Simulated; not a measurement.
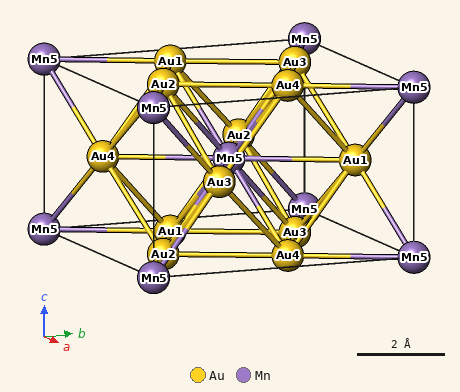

A crystal of MnAu4 (set up in I4/m), before the relaxation. Style: ball-and-stick. Shown: the conventional cell (2 times the calculation's cell), slightly off an axis. Lengths and directions refer to the drawn axes.

The run lets cell and atoms move.

All numbers below come from an electronic-structure code, Kohn-Sham DFT of a periodic cell, PBE, built-in PAW.

The input:
```yaml
crystal:
  lattice:
    - [-3.2652766479, 3.2652766479, 2.0010586799]
    - [3.2652766479, -3.2652766479, 2.0010586799]
    - [3.2652766479, 3.2652766479, -2.0010586799]
  atoms:
    - { symbol: Au, position: [0.601544965, 0.204611735, 0.8061567] }
    - { symbol: Au, position: [0.795388265, 0.601544965, 0.39693323] }
    - { symbol: Au, position: [0.204611735, 0.398455035, 0.60306677] }
    - { symbol: Au, position: [0.398455035, 0.795388265, 0.1938433] }
    - { symbol: Mn, position: [0.0, 0.0, 0.0], spin: 4.0 }
hamiltonian:
  xc: pbe
  pseudopotentials: { kind: paw }
magnetization:
  spin_polarized: true
kpoints:
  mp_grid: { grid: [8, 8, 8] }
scf:
  occupations: { method: fermi_dirac, width: 0.05 }
output:
  forces: true
  stress: true
relax:
  f_tol: 0.01
  max_steps: 40
  cell: { stress_tol: 0.05 }
```

Launched with:
```bash
dft run input.yaml --threads 2 --pin off --max-ram 5632MiB --backend cpu --events-out ev --progress --plain --runs-dir out
```

Predict the outcome.

Over 2 accepted moves (4 points after the start) the energy falls by 1.5 meV per atom. The largest force component goes from 0.031 to 0.0028 eV/Å. The pressure goes from 1.94 to −0.01 GPa. The line search rejected the trial step at point 1 of the run. At 1 point the geometry stayed and the basis and grid were re-selected for the new cell (energy shift of 0.1 meV per atom at most each time). The atoms keep their places relative to the cell (all moves are under 0.005 Å). Cell: a = b 6.531 → 6.565 Å (+0.5 %), c 4.002 → 4.018 Å (+0.4 %). Volume +1.4 %. Among the contacts that change: Au1–Au4 2.983 → 3.006 Å, Au1–Mn5 2.925 → 2.943 Å, Au1–Au2 2.908 → 2.924 Å, Au1–Au4 (another image) 2.849 → 2.861 Å. The space group stays I4/m (No. 87). At step 1 the optimiser overshot: the energy rose above the start, and later steps came back.

Limits of the set-up: only the magnetic order of this start and cell was tried (total moment 4.2 μB per cell).

The PBE cell relaxation behind this (5 atoms in its input) took 53 s of wall time on 2 threads of Intel Xeon 6975P-C (Granite Rapids), with a peak memory of 0.81 GiB. The host was shared, and the program was a development build.
